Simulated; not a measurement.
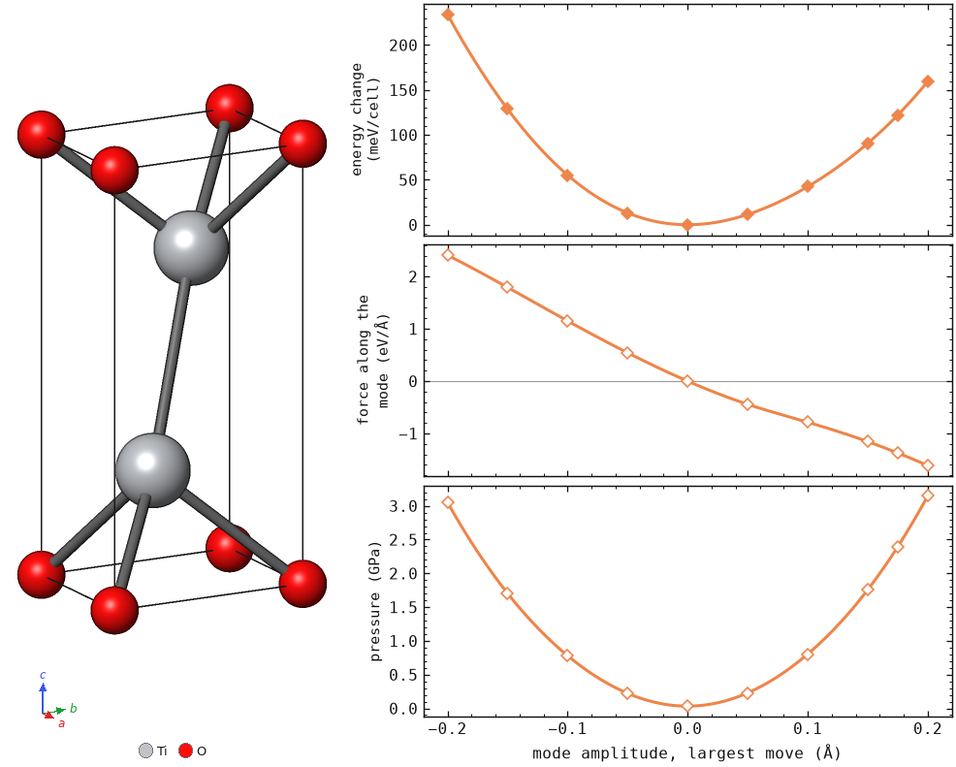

The figure shows the energy change, force along the mode and pressure against mode amplitude for Ti₂O, space group P-3m1 (No. 164). The cell is drawn beside the plot.

Starting cell:
```
CELL_PARAMETERS angstrom
2.96881 0.00000 0.00000
-1.48441 2.57107 0.00000
0.00000 0.00000 4.88874
ATOMIC_POSITIONS crystal
Ti 0.66667 0.33333 0.27076
Ti 0.33333 0.66667 0.72924
O 0.00000 0.00000 0.00000
```

Displacement pattern for amplitude 1 (x, y, z for each atom, in the order of the cell):
```csv
atom,x,y,z
Ti1,0.00,1.00,0.00
Ti2,0.00,-1.00,0.00
O3,0.00,0.00,0.00
```

How it was computed, with an electronic-structure code: a normal mode of the cell frozen into a crystal at growing amplitude, by plane-wave density functional theory with PAW datasets, free energies less that of the undisturbed cell, pressure positive in compression; scalar-relativistic. Level: r2SCAN+U, no spin polarisation.

- wave cutoff: 500 eV
- k mesh: 18×18×10
- occupations: Gaussian
- smearing width: 0.15 eV
- k shift: (0, 0, 0) (mesh steps)
- start: relaxed

### Does the undistorted structure sit at the bottom of the curve?

Yes: the energy rises on both sides of the starting structure, which is therefore a minimum along this path.

### Read off the course of the force along the mode.

It falls from 2.41 eV/Å at mode amplitude −0.200 Å to −1.61 eV/Å at 0.200 Å, and changes sign near 0.000 Å.

Caveats: bands overlap; no spin polarisation, a magnetic state may lie lower.

Timing: 10 of the runs behind this (r2SCAN+U single point; inputs of 3 atoms) needed 24 to 33 s of wall time each (median 32 s), on 1 to 2 threads of Intel Xeon 6975P-C (Granite Rapids) or Intel Xeon Platinum 8559C (Emerald Rapids). Launch command of the longest: `dft run input.yaml --threads 2 --pin off --max-ram 5120MiB --backend cpu --events-out ev --progress --plain --runs-dir out`. The hosts were shared, and the program was a development build.
